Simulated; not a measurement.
# Ti: 6 runs along one coordinate

System: Ti (P-1, 2 atoms in the cell).
Method: DFT, PBEsol, all-electron PAW with datasets made for the crystal, scalar-relativistic, no spin polarisation.

The 6 runs differ only in the geometry, by a strain of the cell at fixed fractional positions. Against run 4, the strain is εxx = −0.01 η, εxy = η, εxz = η, εyy = −0.01 η, εyz = η and εzz = −0.01 η. The structure derives from an entry of the Crystallography Open Database.

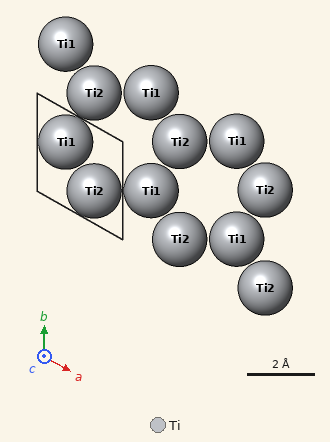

Figure 1. The structure of run 4 (spheres-only view of the cell of the calculation, repeated 3 × 2 × 1, along the c axis; atoms are numbered from 1 in the order of the input).

### Input of run 4
```yaml
crystal:
  lattice:
    - [2.9499978604, 0.0147499893, 0.0147499893]
    - [-1.4622250648, 2.5473980936, 0.0053988708]
    - [0.02343, 0.02343, 4.686]
  atoms:
    - { symbol: Ti, position: [0.3333333333, 0.6666666667, 0.25] }
    - { symbol: Ti, position: [0.6666666667, 0.3333333333, 0.75] }
kpoints:
  mp_grid: { grid: [13, 13, 7] }
scf:
  occupations: { method: fermi_dirac, width: 0.08 }
hamiltonian:
  xc: pbesol
  pseudopotentials: { kind: all_electron, datasets: crystal }
output:
  forces: true
  stress: true
  eigenvalues: true
  efg: { contact_densities: true }
```

Command:
```bash
dft run input.yaml --threads 1 --pin off --max-ram 3072MiB --backend cpu --events-out ev --progress --plain --runs-dir out
```

Run 5 differs from it as follows:
```diff
-    - [2.9499978604, 0.0147499893, 0.0147499893]
-    - [-1.4622250648, 2.5473980936, 0.0053988708]
-    - [0.02343, 0.02343, 4.686]
+    - [2.9499978604, 0.0294999786, 0.0294999786]
+    - [-1.4494511993, 2.5400230989, 0.0107977416]
+    - [0.04686, 0.04686, 4.686]
```

### Results, with one run withheld

```tsv
run	strain parameter η (%)	free energy per atom, from the lowest run given (meV)	pressure (GPa)
1	−1.9901	6.00	−5.74
2	−1.4926	2.24	−5.78
3	−0.9951	0.03	−5.80
4	0.0000	0.00	−5.80
5	0.4975	?	?
6	0.9951	5.29	−5.74
```

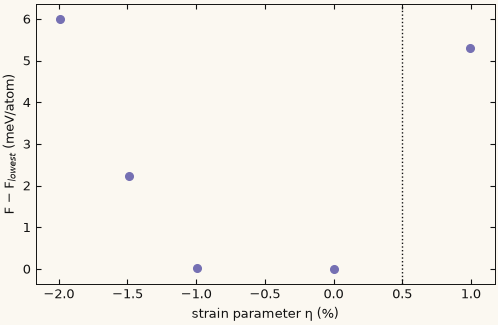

Figure 2. Free energy per atom of the runs given; the dotted line marks run 5.

Fit the runs given and predict run 5.

A cubic polynomial in the coordinate, fitted to the 5 runs given, misses them by under 0.01 meV per atom. With x = η + 0.6965, it reads F = −0.57282 − 1.1518 x + 2.9045 x² − 0.10324 x³ (meV per atom). At run 5 it gives 2.02 meV per atom, and the run itself gives 2.03. The fit has its minimum at η = −0.4961 %.

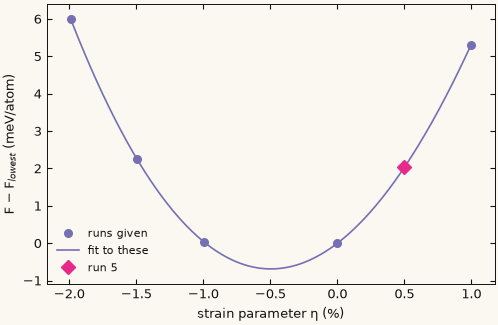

Figure 3. The fit and the withheld run.

### Output, shortened to warnings, some set-up lines, iterations and results (run 5)
```
Basis set: ecut = 260 eV, 319 PW (Γ), exchange–correlation on 32×32×50 points (8 copies of the dense FFT grid, shifted against one another)
Symmetry: 2 space group operations
k-points: 592 of 1183
Initial density: superposition of atomic densities (neutral atoms: chi_scale 0, normalization atom)
[...]
SCF iter   1: F=—  HF=-46415.647445 eV  |F-HF|=—  |Δ(HF+E_count)|=         —  Δρ=6.57e-2  dr2=1.58e0  ethr=1.98e-2  ⟨swp⟩=2.0  Hψ=48149  notcnv=0
SCF iter   2: F=—  HF=-46415.210835 eV  |F-HF|=—  |Δ(HF+E_count)|=   4.37e-1  Δρ=2.39e-2  dr2=2.16e-1  ethr=1.97e-2  ⟨swp⟩=2.0  Hψ=15392  notcnv=0
SCF iter   3: F=—  HF=-46415.128149 eV  |F-HF|=—  |Δ(HF+E_count)|=   8.27e-2  Δρ=4.10e-3  dr2=4.32e-3  ethr=5.40e-5  ⟨swp⟩=2.6  Hψ=41126  notcnv=0  defer=26
SCF iter   4: F=—  HF=-46415.125423 eV  |F-HF|=—  |Δ(HF+E_count)|=   2.73e-3  Δρ=6.01e-4  dr2=8.05e-5  ethr=5.40e-5  ⟨swp⟩=3.0  Hψ=18681  notcnv=0
SCF iter   5: F=—  HF=-46415.126084 eV  |F-HF|=—  |Δ(HF+E_count)|=   6.61e-4  Δρ=3.67e-4  dr2=4.66e-5  ethr=1.01e-6  ⟨swp⟩=3.0  Hψ=20411  notcnv=0
SCF iter   6: F=—  HF=-46415.126089 eV  |F-HF|=—  |Δ(HF+E_count)|=   5.65e-6  Δρ=1.65e-4  dr2=4.31e-5  ethr=5.82e-7  ⟨swp⟩=3.0  Hψ=13924  notcnv=0
SCF iter   7: F=—  HF=-46415.126078 eV  |F-HF|=—  |Δ(HF+E_count)|=   1.13e-5  Δρ=3.71e-5  dr2=1.83e-7  ethr=5.39e-7  ⟨swp⟩=2.0  Hψ=10987  notcnv=0
SCF iter   8: F=—  HF=-46415.126078 eV  |F-HF|=—  |Δ(HF+E_count)|=   3.89e-7  Δρ=9.77e-6  dr2=9.23e-8  ethr=2.29e-9  ⟨swp⟩=4.0  Hψ=16513  notcnv=0
SCF iter   9: F=-46415.126078 eV  HF=-46415.126078 eV  |F-HF|=5.05e-9  |Δ(HF+E_count)|=   2.56e-8  Δρ=3.07e-6  dr2=6.06e-9  ethr=1.15e-9  ⟨swp⟩=2.0  Hψ=11022  notcnv=0
SCF 1 converged in 9 iterations: F = -46415.126078 eV  dr2 = 6.06e-9
  Residual-converged pass: ⟨swp⟩=3.8  Hψ=13955  notcnv=0  max |occ|·‖R‖ = 5.3e-6 eV (tolerance 5.3e-6 eV)  dr2=5.06e-9  dr2_onsite=5.46e-10  max |Δocc| = 2.9e-10
SCF converged after 9 iterations
Free energy (F): -46415.126078 eV
Harris-Foulkes:  -46415.126078 eV  (|F-HF|=5.05e-9)
Internal energy: -46415.076547 eV  (E = F + TS)
E sigma→0 (E₀):  -46415.101312 eV
Entropy (-TS):   -0.049531 eV (-24.766 meV/atom)
Past the cutoff: the bands carry plane waves up to 1.75 times it, of which those up to 1.5 times it add -0.000241 eV an atom, each by itself; the spheres take 0.000100 eV an atom off the energy for waves past 1.75 times it
By the cutoff:   a pressure is off by up to 0.006 GPa (1.2 times the spheres' own share and the shells' term, over an atom's volume, and 0.004 GPa: a bound that held against runs at twice the plane waves)
Past the cutoffs: a stress includes 0.0020 GPa for waves and charges beyond them, in addition to the slope of what the spheres take
In the spheres:  the bands' charges fall short by 9.7e-7 e at most (sound up to 1e-3), those of shells solved beside the bands by 1.9e-6 e (sound up to 5e-4)
Fermi energy:    13.390337 eV
--- Per-component energies (eV) ---
  E_band       = 93.699102
  E_kinetic    = 82.534400
  E_local      = -1019.850565  (includes V_loc(G=0)·N_el)
  E_nonlocal   = 56.014705
  E_hartree    = 586.942812
  E_xc         = -104.258339
  E_vxc        = -114.096793  (∫ρ·V_xc dr)
  E_paw        = -47735.904231  (= ΣΔE_a)
  E_vpaw       = -4103.828593  (= ΣTr[D̂ρ^β])
  E_ewald      = -2299.595672
  E_smearing   = -0.049531  (= −TS)
  E_closure    = 4019.040344  (closes the sum)
  Σ components = -46415.126078   (vs F -46415.126078, Δ=0.00e0)
  The terms above E_closure are by the made datasets' own strengths, without shells solved beside the bands.
--- Forces (eV/Å), atoms counted from 1 ---
  atom   1  Ti    -0.04997287     0.00128569     0.00552767
  atom   2  Ti     0.04997287    -0.00128569    -0.00552767
  max |Σ_I F_I| component: 0.00e0 eV/Å
--- Stress (GPa, compression-positive) ---
       -5.624614      -1.147717      -0.735320
       -1.147717      -5.593790      -0.732168
       -0.735320      -0.732168      -6.121289
  P = ⅓ Tr σ = -5.7799 GPa (-57.799 kbar)
  It holds what live shells' own plane waves past their cutoff add
--- PAW observables at the nuclei: V_zz in 10²¹ V/m², potentials from the cell's mean, atoms counted from 1 ---
  atom   1  Ti V_zz =    +1.814670   η = 0.0812   by run symmetry: allowed
            electrostatic potential = -2529.233457 V   contact ρ = 56692.021113 e/Å³
  atom   2  Ti V_zz =    +1.814670   η = 0.0812   by run symmetry: allowed
            electrostatic potential = -2529.233457 V   contact ρ = 56692.021113 e/Å³
```

Timing: 6 timed runs behind this (inputs of 2 atoms) took 36 to 44 s of wall time each (median 43 s), on one thread of Arm Neoverse V1. The hosts were shared, so the times are rough. The program was a development build.
